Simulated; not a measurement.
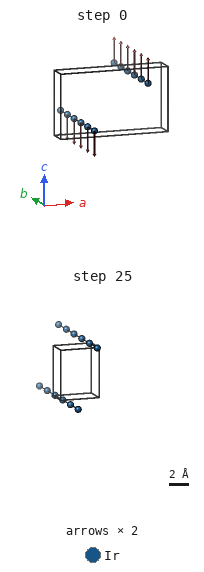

The structure of a crystal of Ir (set up in Pmma) before (top) and after (bottom) a relaxation, at one scale. The red arrows give the displacements (the part carried along by the change of the cell is left out), 2 times their true length.

The picture is a ball-and-stick view of the cell of the calculation, repeated 1 × 3 × 1 with one cell outlined, seen slightly off an axis.

Case: no spin polarisation.

Computed with an electronic-structure code, DFT PBE, scalar-relativistic, plane waves, PAW.

Input file:
```yaml
crystal:
  lattice:
    - [12.23845525, 0.0, 0.0]
    - [0.0, 2.23343126, 0.0]
    - [0.0, 0.0, 7.1930008]
  atoms:
    - { symbol: Ir, position: [0.25, 0.0, 0.1639884] }
    - { symbol: Ir, position: [0.75, 0.0, 0.8360116] }
basis:
  ecutwfc: 420
kpoints:
  mp_grid: { grid: [4, 18, 6] }
hamiltonian:
  xc: pbe
scf:
  occupations: { method: gaussian, width: 0.1 }
  lower_state_search: "off"
output:
  forces: true
  stress: true
  eigenvalues: true
relax:
  adjacent_minimum: "off"
  f_tol: 0.01
  max_steps: 60
  cell: { stress_tol: 0.05 }
```

Command:
```bash
dft run input.yaml --threads 1 --pin off --max-ram 2560MiB --backend cpu --events-out ev --progress --plain --runs-dir out
```

### Describe what moved and what it gained.

The run was cut off at its time limit before the relaxation converged, so the last structure is only a point on the way. The largest moves relative to the cell, 1.45 Å, are those of Ir1 and Ir2. Ir1 goes along −c. Cell: a 12.238 → 4.355 Å (−64.4 %), b 2.233 → 2.551 Å (+14.2 %), c 7.193 → 5.533 Å (−23.1 %). Volume −68.7 %. Among the contacts that change: Ir1–Ir2 6.558 → 2.435 Å, Ir1–Ir1 2.233 → 2.551 Å. New near contacts form: Ir1–Ir2 (6.56 → 2.43 Å). The space group stays Pmma (No. 51). After 25 geometry steps the energy has fallen by 4.426 eV per cell of the calculation. The largest force component goes from 0.001 to 0.38 eV/Å. The pressure goes from 1.42 to −6.15 GPa.

Time and hardware: the PBE cell relaxation behind this (2 atoms in its input) was stopped at its time limit after 11 min of wall time on one thread of Arm Neoverse V2, with a peak memory of 0.66 GiB. The host was shared with other jobs. The program was a development build.
